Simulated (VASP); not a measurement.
**A series of single points on NdClO**

System: NdClO (P4/nmm, 6 atoms in the cell).
Method: Kohn-Sham DFT of a periodic cell, PBE, VASP PAW PBE potentials, recommended, spin-polarised (VASP 6.6.1).

The 7 runs differ only in the geometry, by an even scaling of the cell at fixed fractional positions. The structure derives from an entry of the Crystallography Open Database.

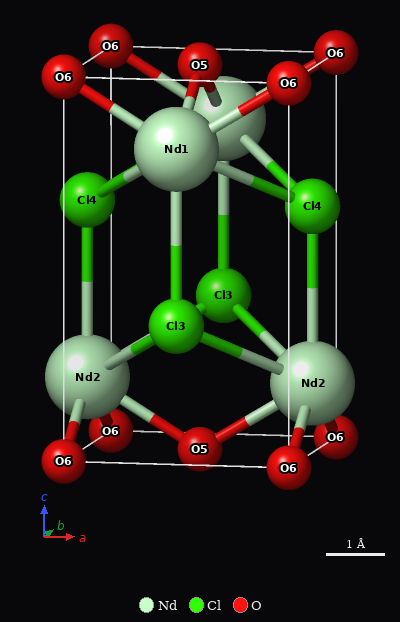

Figure 1. The structure of run 4 (ball-and-stick view of the cell of the calculation, seen slightly off an axis; atoms are numbered from 1 in the order of the input).

### INCAR of run 4
```
SYSTEM = NdClO
PREC = Accurate ; ENCUT = 520
EDIFF = 1E-7 ; ISMEAR = -1
SIGMA = 0.05 ; LREAL = .False.
LASPH = .True. ; NELM = 120
ALGO = Normal ; ISIF = 2
LWAVE = .False. ; LCHARG = .False.
ISPIN = 2 ; MAGMOM = 3 3 0 0 0 0
LORBIT = 11 ; LMAXMIX = 6
GGA = PE ; NBANDS = 40
```

### KPOINTS of run 4
```
regular mesh
0
Gamma
  7 7 4
  0 0 0
```

### POSCAR of run 4
```
NdClO
1.0
    4.0180000000      0.0000000000      0.0000000000
    0.0000000000      4.0180000000      0.0000000000
    0.0000000000      0.0000000000      6.7820000000
Nd Cl O
2 2 2
Direct
    0.5000000000      0.0000000000      0.8200000000
    0.0000000000      0.5000000000      0.1800000000
    0.5000000000      0.0000000000      0.3600000000
    0.0000000000      0.5000000000      0.6400000000
    0.5000000000      0.5000000000      0.0000000000
    0.0000000000      0.0000000000      0.0000000000
```

Command:
```bash
cat potpaw_PBE.64/Nd/POTCAR potpaw_PBE.64/Cl/POTCAR potpaw_PBE.64/O/POTCAR > POTCAR
mpirun -np 1 vasp_std > vasp.out
```

Run 6 has the same physical settings and fractional positions; its lattice vectors (Å) are:
```
   4.070874    0.000000    0.000000
   0.000000    4.070874    0.000000
   0.000000    0.000000    6.871247
```

### Results, with one run withheld

```tsv
run	volume per atom (Å³)	free energy per atom, from the lowest run given (meV)	pressure (GPa)
1	17.154	21.70	6.48
2	17.519	9.36	4.03
3	17.883	2.31	1.83
4	18.248	0.00	−0.13
5	18.613	1.97	−1.91
6	18.978	?	?
7	19.343	17.04	−4.95
```

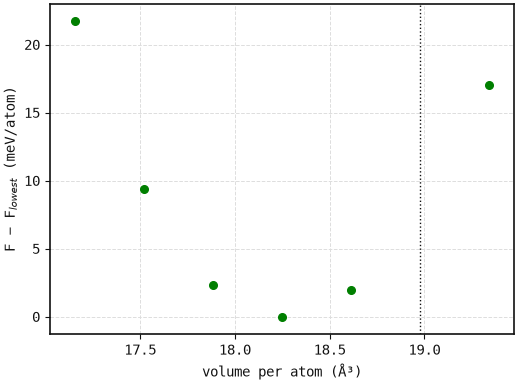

Figure 2. Free energy per atom of the runs given; the dotted line marks run 6.

Fit the runs given and predict run 6.

A cubic polynomial in V^(−2/3) (the Birch–Murnaghan form), fitted to the 6 runs given, misses them by at most 0.01 meV per atom. With x = V^(−2/3) − 0.14504 Å⁻², it reads F = 0.37952 + 934.49 x + 5.78e+05 x² + 6.446e+05 x³ (meV per atom). At run 6 it gives 7.77 meV per atom, and the run itself gives 7.79. The slope of the fit gives a pressure −dF/dV of −3.34 GPa there, and the run prints −3.51 GPa. The two needn't agree exactly: the fit is approximate, and the printed stress carries an error of its own. The fit has its minimum at 18.256 Å³ per atom, where V d²F/dV² gives 93.5 GPa. Cell shape and fractional positions are held, so this is the stiffness under even scaling; the relaxed bulk modulus wasn't computed.

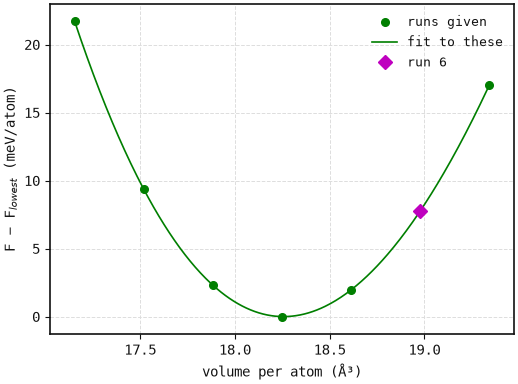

Figure 3. The fit and the withheld run.

### OSZICAR and lines of OUTCAR (run 6)
```
N       E                     dE             d eps       ncg     rms          rms(c)
DAV:   1     0.598490208128E+03    0.59849E+03   -0.20680E+04  6344   0.339E+03
DAV:   2     0.761654420166E+02   -0.52232E+03   -0.45728E+03  7528   0.478E+02
DAV:   3    -0.412410126727E+02   -0.11741E+03   -0.11115E+03  9040   0.272E+02
DAV:   4    -0.487136179998E+02   -0.74726E+01   -0.73334E+01  8512   0.649E+01
DAV:   5    -0.496208652151E+02   -0.90725E+00   -0.89975E+00  9216   0.209E+01    0.403E+01
DAV:   6    -0.459963359487E+02    0.36245E+01   -0.74467E+01  9128   0.858E+01    0.512E+01
DAV:   7    -0.443155336422E+02    0.16808E+01   -0.16515E+01  8632   0.112E+02    0.372E+01
[...]
DAV:  16    -0.443227084191E+02    0.13244E-03   -0.39868E-03  8640   0.133E+00    0.239E-01
DAV:  17    -0.443228183226E+02   -0.10990E-03   -0.14177E-03  8920   0.675E-01    0.923E-02
DAV:  18    -0.443228561514E+02   -0.37829E-04   -0.29279E-04  8816   0.262E-01    0.117E-01
DAV:  19    -0.443228733286E+02   -0.17177E-04   -0.88057E-05  9096   0.854E-02    0.316E-02
DAV:  20    -0.443228752059E+02   -0.18773E-05   -0.96400E-06  9312   0.325E-02    0.262E-02
DAV:  21    -0.443228752930E+02   -0.87065E-07   -0.31217E-06  7904   0.320E-02    0.139E-02
DAV:  22    -0.443228756872E+02   -0.39425E-06   -0.16752E-06  7640   0.139E-02    0.630E-03
DAV:  23    -0.443228755418E+02    0.14545E-06   -0.84204E-07  5952   0.179E-02    0.103E-02
DAV:  24    -0.443228756046E+02   -0.62783E-07   -0.18446E-07  4256   0.414E-03
   1 F= -.44322876E+02 E0= -.44281064E+02  d E =-.836231E-01  mag=     6.0000
[... from OUTCAR:]
  free energy    TOTEN  =       -44.32287560 eV
  energy without entropy =      -44.23925248  energy(sigma->0) =      -44.28106404
 E-fermi :   4.5324     XC(G=0): -10.1832     alpha+bet :-11.8153
  free  energy   TOTEN  =       -44.3228756046 eV
  energy  without entropy=      -44.2392524789  energy(sigma->0) =      -44.28106404
```

Wall time of the runs with 6 atoms in the input: PBE equation of state (6 runs), 5.1 to 6.3 min each; PBE single point, 6.5 min. They ran on one MPI rank of Intel Xeon Platinum 8488C (Sapphire Rapids). Each time covers all that its run computed. The hosts were shared, so the times are rough.
